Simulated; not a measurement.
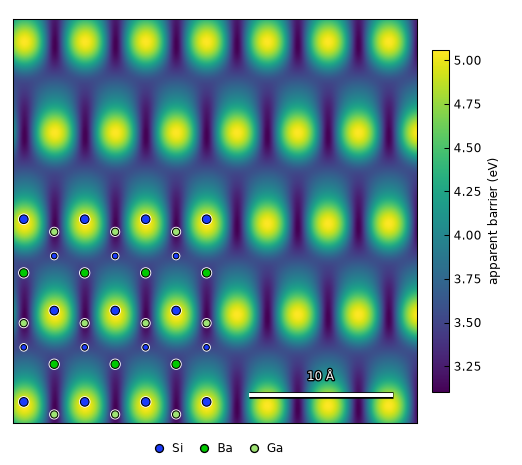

Map of the apparent barrier height, 0.952 eV Å² × (d ln I/dz)², 3.8 Å above BaGaSi(101) (P-6m2 bulk, the cell from a database of computed structures, not from a measurement, 4 atomic planes (those closer than 0.6 Å count as one), 10 Å, GaBaSi-terminated) at −0.25 V; lighter colours are higher.

The STM signal is simulated in the Tersoff–Hamann approximation. Bias windows are sharp sums over the levels of the k mesh.

Theory: DFT PBEsol, scalar-relativistic, plane waves, PAW. Cutoff 420 eV, 15 × 9 k-points, Gaussian smearing 0.1 eV, dipole correction. The slab is a cut without reconstruction beyond its cell, at the source's lattice constants, with its lower half held fixed and the rest relaxed. No spin polarisation.

### Where is the apparent barrier highest and lowest, and over what range?

It is highest, 5.1 eV, over the top Si atoms, and lowest, 3.1 eV, over the Ga atoms 0.8 Å below the top plane. The vacuum level lies 3.34 eV above zero bias. The high values lie on or round the bright spots: there the density falls fastest, as the corrugation dies out with height.

Timing: of two timed runs behind this (inputs of 12 atoms), the shorter took 16 min of wall time and the longer 28 min, on one thread of Arm Neoverse N1. Of these: PBEsol relaxation, 16 min. The hosts were shared, and the program was a development build.
